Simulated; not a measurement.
# Single-point calculation, with input and output: Ti₁₂H₂N₁₃ (part 2 of 2)

The same run, continued: Ti₁₂H₂N₁₃ (slab, 27 atoms in the cell); DFT PBE+D3(BJ), scalar-relativistic, plane waves, PAW, no spin polarisation; cutoff 420 eV, 3×3×1 k-mesh, Gaussian smearing of 0.1 eV. The structure derives from an entry of the Crystallography Open Database. It belongs to a series of runs on one base structure; here: the whole at its places in the relaxed adsorbed structure.

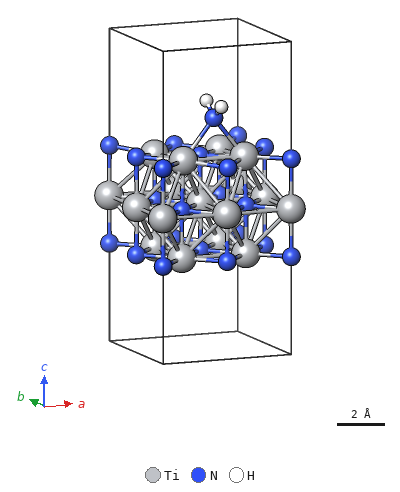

*The structure (ball-and-stick view of the cell of the calculation, with the vacuum cut short, seen slightly off an axis). An atom can appear more than once, as a periodic image.*

**Output, continued**
```
  k-point 1: bands = ["-54.9723", "-54.9313", "-54.9246", "-54.8872", "-54.8493", "-54.8110", "-54.7932", "-54.7515", "-54.6077", "-54.5909", "-54.5480", "-54.5256", "-31.4428", "-31.4403", "-31.4185", "-31.3907", "-31.3800", "-31.3636", "-31.3604", "-31.3338", "-31.3184", "-31.2852", "-31.2726", "-31.2648", "-31.2585", "-31.2431", "-31.2149", "-31.1967", "-31.1098", "-31.0856", "-31.0556", "-31.0311", "-31.0043", "-30.9923", "-30.9798", "-30.9568", "-30.9493", "-30.9263", "-30.9180", "-30.8837", "-30.8656", "-30.8470", "-30.8352", "-30.7906", "-30.7681", "-30.7646", "-30.7499", "-30.7291", "-13.7028", "-13.4699", "-12.7315", "-12.7069", "-12.3903", "-12.3899", "-12.1814", "-12.0098", "-11.8025", "-11.6857", "-11.6274", "-11.4446", "-11.2526", "-4.8985", "-4.3085", "-4.0433", "-4.0188", "-3.8630", "-3.3540", "-3.3414", "-3.1033", "-3.0518", "-2.9822", "-2.8955", "-2.6697", "-2.3833", "-2.3730", "-2.2953", "-2.1891", "-2.1586", "-2.0456", "-1.9152", "-1.8146", "-1.7286", "-1.6579", "-1.6254", "-1.6235", "-1.4576", "-1.3998", "-1.3624", "-1.3529", "-1.2118", "-1.2067", "-1.1001", "-0.9692", "-0.8123", "-0.6315", "-0.5361", "-0.5252", "-0.1361", "0.0760", "0.3572", "1.5808", "1.7294", "2.2280", "2.4346", "2.7745", "2.9638", "3.1613", "3.1841", "3.3012", "3.3270", "3.4812", "3.5215", "3.5985", "3.6871", "3.7850", "3.9278", "4.0610", "4.2679", "4.2758", "4.4160", "4.4267", "4.4850", "4.5665", "4.5790", "4.7455", "4.8103", "4.8709", "4.9020", "4.9493", "5.0511", "5.1112", "5.1719", "5.2468"]
  k-point 2: bands = ["-54.9668", "-54.9395", "-54.9189", "-54.8996", "-54.8362", "-54.8175", "-54.7816", "-54.7607", "-54.6110", "-54.5815", "-54.5570", "-54.5224", "-31.4524", "-31.4307", "-31.4135", "-31.4015", "-31.3742", "-31.3510", "-31.3489", "-31.3386", "-31.3381", "-31.3199", "-31.2916", "-31.2766", "-31.2423", "-31.2399", "-31.1858", "-31.1507", "-31.1176", "-31.0896", "-31.0375", "-31.0041", "-30.9904", "-30.9884", "-30.9854", "-30.9695", "-30.9576", "-30.9450", "-30.9383", "-30.9128", "-30.8600", "-30.8270", "-30.8181", "-30.8120", "-30.7814", "-30.7623", "-30.7584", "-30.7166", "-13.7069", "-13.4674", "-12.7349", "-12.7035", "-12.3953", "-12.3844", "-12.1403", "-12.0210", "-11.8014", "-11.7225", "-11.5839", "-11.4904", "-11.2419", "-4.8645", "-4.2623", "-4.1211", "-4.0378", "-3.8218", "-3.4801", "-3.3683", "-3.1101", "-3.0433", "-2.8839", "-2.7892", "-2.6641", "-2.4325", "-2.2935", "-2.2813", "-2.2312", "-2.1096", "-2.0973", "-1.9172", "-1.7497", "-1.7447", "-1.6932", "-1.6917", "-1.5584", "-1.5392", "-1.4051", "-1.3634", "-1.2667", "-1.2163", "-1.2102", "-1.0602", "-0.9414", "-0.9033", "-0.7213", "-0.5002", "-0.3407", "-0.1187", "-0.0571", "0.0745", "1.6782", "1.8170", "2.1917", "2.3933", "2.8313", "2.8999", "3.1574", "3.1783", "3.2974", "3.4702", "3.5055", "3.5762", "3.5874", "3.6266", "3.7422", "3.8848", "4.0170", "4.2215", "4.2372", "4.3962", "4.4820", "4.5033", "4.5193", "4.5549", "4.7380", "4.8141", "4.8577", "4.8950", "5.0173", "5.0602", "5.1855", "5.1955", "5.2324"]
  k-point 4: bands = ["-54.9654", "-54.9383", "-54.9153", "-54.8966", "-54.8398", "-54.8207", "-54.7830", "-54.7619", "-54.6049", "-54.5877", "-54.5507", "-54.5288", "-31.4174", "-31.4055", "-31.3796", "-31.3636", "-31.3506", "-31.3379", "-31.3192", "-31.2938", "-31.2792", "-31.2739", "-31.2579", "-31.2537", "-31.2514", "-31.2369", "-31.2056", "-31.1747", "-31.1195", "-31.0969", "-31.0831", "-31.0743", "-31.0622", "-31.0342", "-31.0111", "-30.9961", "-30.9621", "-30.9328", "-30.9287", "-30.9179", "-30.8533", "-30.8379", "-30.8174", "-30.8168", "-30.8030", "-30.7890", "-30.7608", "-30.7526", "-13.6600", "-13.2520", "-12.7152", "-12.7077", "-12.6902", "-12.2034", "-12.0177", "-11.9425", "-11.8340", "-11.8276", "-11.6093", "-11.4991", "-11.4271", "-4.8864", "-3.8867", "-3.8296", "-3.7137", "-3.6801", "-3.6235", "-3.2722", "-3.1745", "-3.0715", "-2.9164", "-2.8527", "-2.7221", "-2.5555", "-2.2829", "-2.2761", "-2.2113", "-2.1675", "-2.0712", "-1.9989", "-1.9132", "-1.8288", "-1.7654", "-1.7031", "-1.6686", "-1.6254", "-1.5565", "-1.4891", "-1.4037", "-1.2514", "-1.0886", "-1.0187", "-1.0034", "-0.9493", "-0.9001", "-0.7367", "-0.5760", "-0.3130", "0.0908", "0.3260", "1.6122", "2.3566", "2.3965", "2.4752", "2.7264", "3.1043", "3.3164", "3.4023", "3.5300", "3.6649", "3.7326", "3.7575", "3.9208", "3.9737", "3.9884", "4.0392", "4.1294", "4.1807", "4.2356", "4.3412", "4.4095", "4.4548", "4.5304", "4.5417", "4.6578", "4.7514", "4.7764", "4.8278", "4.8702", "4.9184", "4.9836", "5.0246", "5.0553"]
```

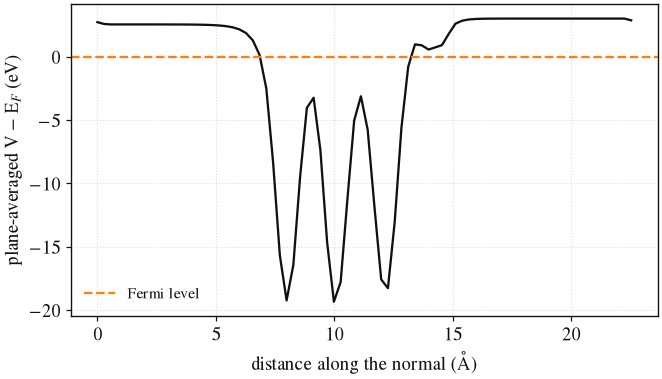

*Plane average of the electrostatic potential energy of an electron across the cell, from the Fermi level.*

The vacuum level lies 3.02 eV above the Fermi level on the upper side and 2.56 eV on the lower.

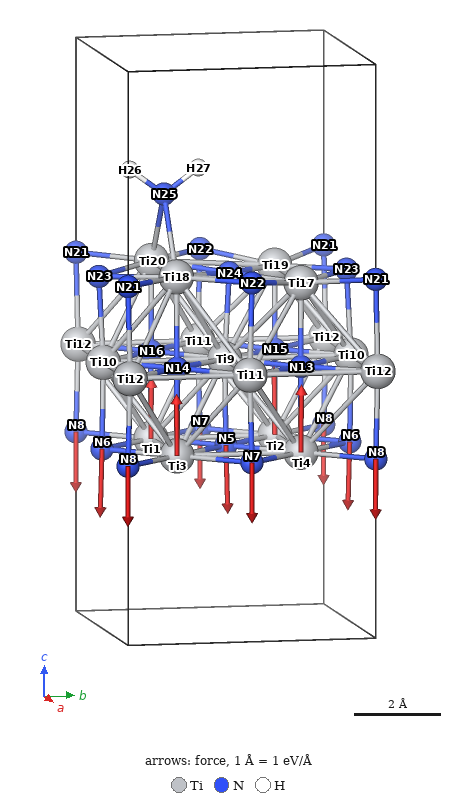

*Forces on the atoms as red arrows (ball-and-stick view of the cell of the calculation, with the vacuum cut short, seen slightly off an axis; atoms are numbered from 1 in the order of the input); the smallest are left out.*

The largest act on N5, N6 (1.64 eV/Å); Ti2, Ti4 (1.63 eV/Å); Ti1, Ti3 (1.47 eV/Å); N7, N8 (1.45 eV/Å). The geometry is not a stationary point of this energy.

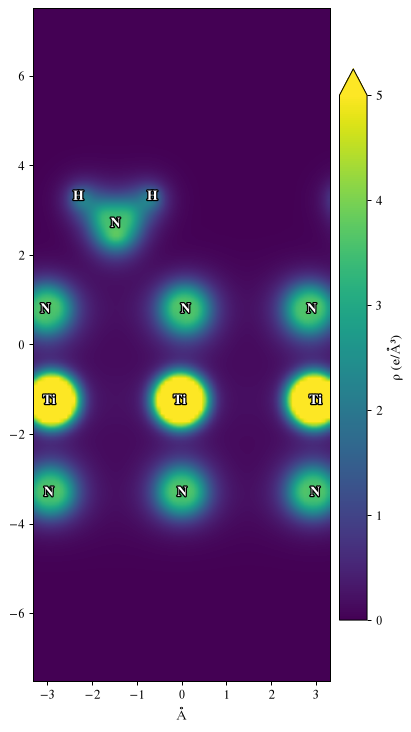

*Valence pseudo-density on the (100) plane of the calculation cell, a cut from vacuum to vacuum.*

N–H (1.02 Å): the density is about 2.8 e/Å³ at the midpoint. Ti–N (2.06 Å): the density is about 0.59 e/Å³ at the midpoint. Ti–N (2.06 Å): ρ is about 0.59 e/Å³ halfway. The density dies away to nearly zero in the vacuum. The fields are those of the smooth PAW valence density.

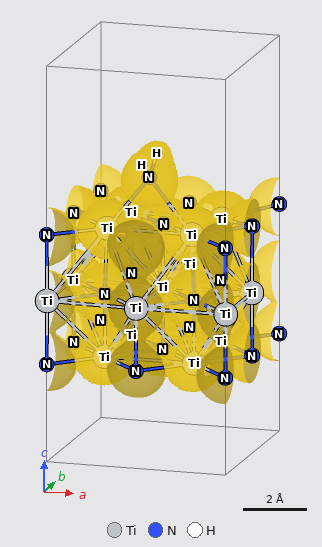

*Isosurface of the valence electron density at 0.5 e/Å³ (yellow), seen slightly off an axis. Sticks mark near contacts.*

At this value the density is joined into sheets; it holds about 80 % of the electrons treated as valence (semicore included). It is pinched off along the Ti–Ti (2.83 Å) contacts. On the grid the lowest density along these lines, outside the cores, is 2.2 e/Å³ (N–H, 1.02 Å), 0.68 e/Å³ (Ti–N, 1.99 Å), 0.21 e/Å³ (Ti–Ti, 2.83 Å) and 0.62 e/Å³ (Ti–N, 2.03 Å).

The run was set up as follows.

**Input**
```yaml
crystal:
  lattice:
    - [5.9476498275, 0.0, 0.0]
    - [0.0, 5.9476498275, 0.0]
    - [0.0, 0.0, 22.8194748488]
  atoms:
    - { symbol: Ti, position: [0.25, 0.25, 0.3505777435] }
    - { symbol: Ti, position: [0.25, 0.75, 0.3505777435] }
    - { symbol: Ti, position: [0.75, 0.25, 0.3505777435] }
    - { symbol: Ti, position: [0.75, 0.75, 0.3505777435] }
    - { symbol: "N", position: [0.5, 0.5, 0.3505777435] }
    - { symbol: "N", position: [0.5, 0.0, 0.3505777435] }
    - { symbol: "N", position: [0.0, 0.5, 0.3505777435] }
    - { symbol: "N", position: [0.0, 0.0, 0.3505777435] }
    - { symbol: Ti, position: [0.4999951958, 0.4950937221, 0.4406453926] }
    - { symbol: Ti, position: [0.5000048042, 0.0049062779, 0.4406453926] }
    - { symbol: Ti, position: [-2.045e-07, 0.4915513613, 0.4416161397] }
    - { symbol: Ti, position: [2.045e-07, 0.0084486387, 0.4416161397] }
    - { symbol: "N", position: [0.751552257, 0.7499989573, 0.4396370782] }
    - { symbol: "N", position: [0.7501504577, 0.2500007928, 0.4416361992] }
    - { symbol: "N", position: [0.248447743, 0.7500010427, 0.4396370782] }
    - { symbol: "N", position: [0.2498495423, 0.2499992072, 0.4416361992] }
    - { symbol: Ti, position: [0.7533513057, 0.7500068515, 0.5269223102] }
    - { symbol: Ti, position: [0.7377612387, 0.2500129584, 0.5361456939] }
    - { symbol: Ti, position: [0.2466486943, 0.7499931485, 0.5269223102] }
    - { symbol: Ti, position: [0.2622387613, 0.2499870416, 0.5361456939] }
    - { symbol: "N", position: [3.5918e-06, -0.0001549337, 0.5373459311] }
    - { symbol: "N", position: [-3.5918e-06, 0.5001549337, 0.5373459311] }
    - { symbol: "N", position: [0.5000080766, -0.0131825391, 0.5300815421] }
    - { symbol: "N", position: [0.4999919234, 0.5131825391, 0.5300815421] }
    - { symbol: "N", position: [0.5, 0.25, 0.6138276204] }
    - { symbol: H, position: [0.4998366657, 0.1111917688, 0.6403559668] }
    - { symbol: H, position: [0.5001633343, 0.3888082312, 0.6403559668] }
basis:
  ecutwfc: 420
kpoints:
  mp_grid: { grid: [3, 3, 1] }
hamiltonian:
  xc: pbe
  dispersion: d3bj
scf:
  occupations: { method: gaussian, width: 0.1 }
output:
  forces: true
  eigenvalues: true
  write_density: true
  volumetric_format: npy
efield:
  axis: 3
  dipole_correction: true
  ramp_width: 0.04
```

Run as:
```bash
dft run input.yaml --threads 8 --pin off --max-ram 20480MiB --backend cpu --events-out ev --progress --plain --runs-dir out
```

**Results in brief**

```tsv
quantity	value
outcome	converged
electrons treated	211
free energy	−35063.8589 eV
work function, top face	3.02 eV
work function, bottom face	2.56 eV
Fermi energy	2.998 eV
gap on the k-point mesh	none (metallic)
work function (upper face)	3.02 eV
largest force (length of the vector)	1.636 eV/Å
hardware	8 threads of Arm Neoverse V1, 24 GiB of memory available, shared host
wall time	11 s (CPU time 86 s)
peak memory	2.5 GiB
```

**Notes**

The cell holds an odd number of electrons but the run has no spin polarisation.
